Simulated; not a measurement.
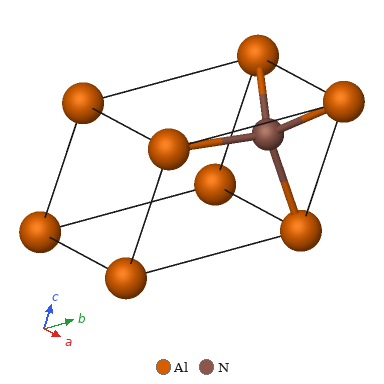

System: AlN, space group F-43m (No. 216). The picture shows the cell.

Structure:
```yaml
crystal:
  lattice:
    - [0.00000, 2.18490, 2.18490]
    - [2.18490, 0.00000, 2.18490]
    - [2.18490, 2.18490, 0.00000]
  atoms:
    - { symbol: Al, position: [0.00000, 0.00000, 0.00000] }
    - { symbol: N, position: [0.75000, 0.75000, 0.75000] }
```

How it was computed, with an electronic-structure code: biaxial strain in the xy plane and strain along z of a crystal, fractional coordinates fixed, by plane-wave density functional theory with PAW datasets, free energies less that of the undisturbed cell, pressure positive in compression. Level: r2SCAN, no spin polarisation.

```tsv
setting	value
wave cutoff	500 eV
k mesh	10×10×10
occupations	Gaussian
smearing width	0.05 eV
k shift	(0, 0, 0) (mesh steps)
start	relaxed
```

Describe the result: the map of the energy change and pressure over strain zz and strain xx = yy. The grid: strain zz −0.03, −0.015, 0, 0.015, 0.03 ; strain xx = yy −0.03, −0.015, 0, 0.015, 0.03.

At the origin the energy is lower than all eight neighbouring grid points, so a minimum lies at or close to the given structure. The energy change is least, 0.00 meV/atom, at strain zz of 0 and strain xx = yy of 0, and largest, 60.44 meV/atom, at strain zz of −0.03 and strain xx = yy of −0.03. Near the origin the softest direction lies along strain zz, turned by about 23° so that strain xx = yy takes the opposite sign; the curvature across the valley is 6.3 times that along it. The pressure is least, −15.72 GPa, at strain zz of 0.03 and strain xx = yy of 0.03, and largest, 22.88 GPa, at strain zz of −0.03 and strain xx = yy of −0.03.

Energy change (meV/atom); rows strain xx = yy, columns strain zz:
|  | −0.03 | −0.015 | 0 | 0.015 | 0.03 |
| --- | --- | --- | --- | --- | --- |
| −0.03 | 60.44 | 42.13 | 29.20 | 21.59 | 19.22 |
| −0.015 | 26.81 | 14.47 | 7.08 | 4.59 | 6.94 |
| 0 | 9.08 | 2.26 | 0.00 | 2.25 | 8.96 |
| 0.015 | 5.94 | 4.22 | 6.68 | 13.30 | 24.02 |
| 0.03 | 16.18 | 19.14 | 25.96 | 36.58 | 50.99 |

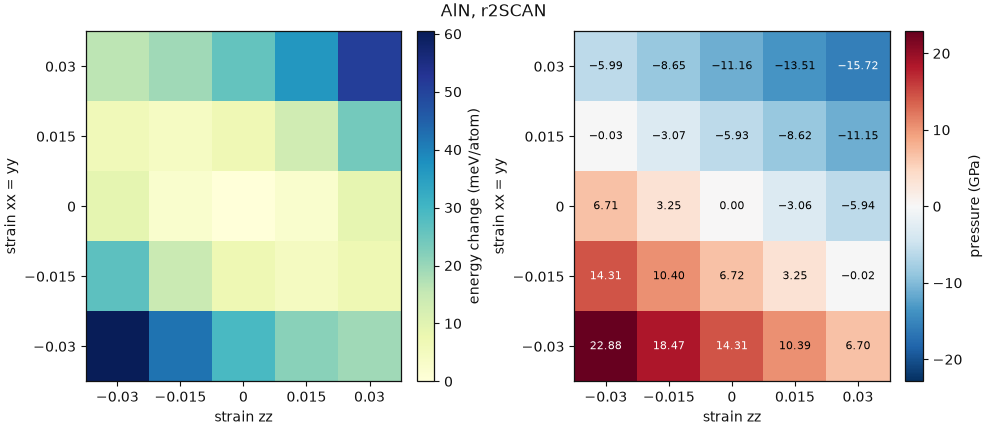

Run times: 25 of the runs behind this (r2SCAN single point; inputs of 2 atoms) took 1.3 to 3 s of wall time each (median 2.2 s), on 2 threads of Intel Xeon Platinum 8259CL (Skylake/Cascade Lake) or virtual AMD Turin (Zen 5). Launch command: `dft run input.yaml --threads 2 --pin off --max-ram 5120MiB --backend cpu --events-out ev --progress --plain --runs-dir out`. The hosts were shared, so the times are rough. The program was a development build.
